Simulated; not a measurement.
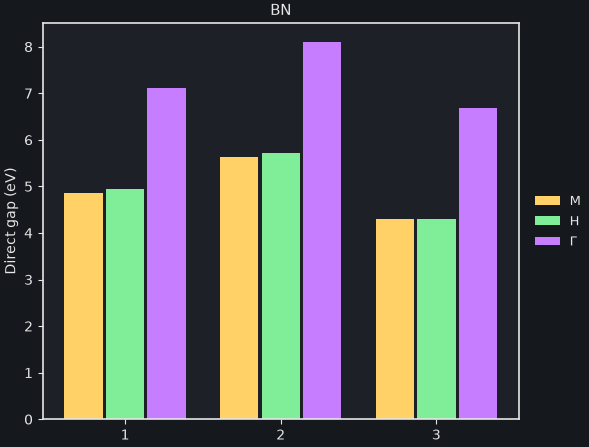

Direct gap at each named k point, by several methods on one cell of layered hexagonal BN, space group P6_3/mmc, 4 atoms in the cell, relaxed with r2SCAN+rVV10, then under +4.46 % epitaxial xy strain; a = 2.612 Å, c = 6.486 Å (hexagonal axes). All runs are without spin-orbit coupling and carry no moments. Points keep the names that they have in the unstrained cell. The cell is at −23 GPa in PBE. The smallest gap is indirect or lies off these points.

Q: Which column is which method? They are PBE, r2SCAN and HSE06.

A: 1 is r2SCAN; 2 is HSE06; 3 is PBE.

| method | program | M (eV) | H (eV) | Γ (eV) |
| --- | --- | --- | --- | --- |
| PBE | unnamed code | 4.29 | 4.31 | 6.69 |
| r2SCAN | unnamed code | 4.85 | 4.95 | 7.11 |
| HSE06 | unnamed code | 5.64 | 5.72 | 8.10 |

Q: Does HSE06 open these direct gaps by one amount over PBE?

A: The shifts are +1.35 eV at M, +1.41 eV at H and +1.41 eV at Γ, and at points that aren't plotted +1.64 eV (A), +1.42 eV (K) and +1.40 eV (L): over the named points that both runs hold, a spread of 0.29 eV on a mean of 1.44 eV, so one shift describes them only roughly.

Settings. PBE: built-in PAW set, 12×12×4 k mesh, 420 eV cutoff, Fermi-Dirac smearing of 0.02 eV. r2SCAN: built-in PAW set, 12×12×4 k mesh, 500 eV cutoff, fixed occupations. HSE06: built-in PAW set, 9×9×4 k mesh, 420 eV cutoff, fixed occupations.

LDA, GGA and most meta-GGA functionals understate gaps. r2SCAN: the potentials were made for another functional. HSE06: the PAW data sets were made with another functional. Over all k points computed the smallest gap is 3.97 eV in PBE, 4.53 eV in r2SCAN and 5.28 eV in HSE06, from the valence top at (0.294, 0.294, −0.003) in reduced coordinates to the conduction bottom at M, and a mesh with an odd division can miss a smaller one.

Wall times with 4 atoms in the input: PBE single point, 1.4 s; r2SCAN single point, 3 s; HSE06 single point, 77 s. They ran on 4 threads of Arm Neoverse N1. Launch command: `dft run input.yaml --threads 4 --pin off --max-ram 3686MiB --backend cpu --events-out ev --progress --plain --runs-dir out`. This isn't a like-for-like benchmark. The hosts were shared, so the times are rough. The program was a development build.
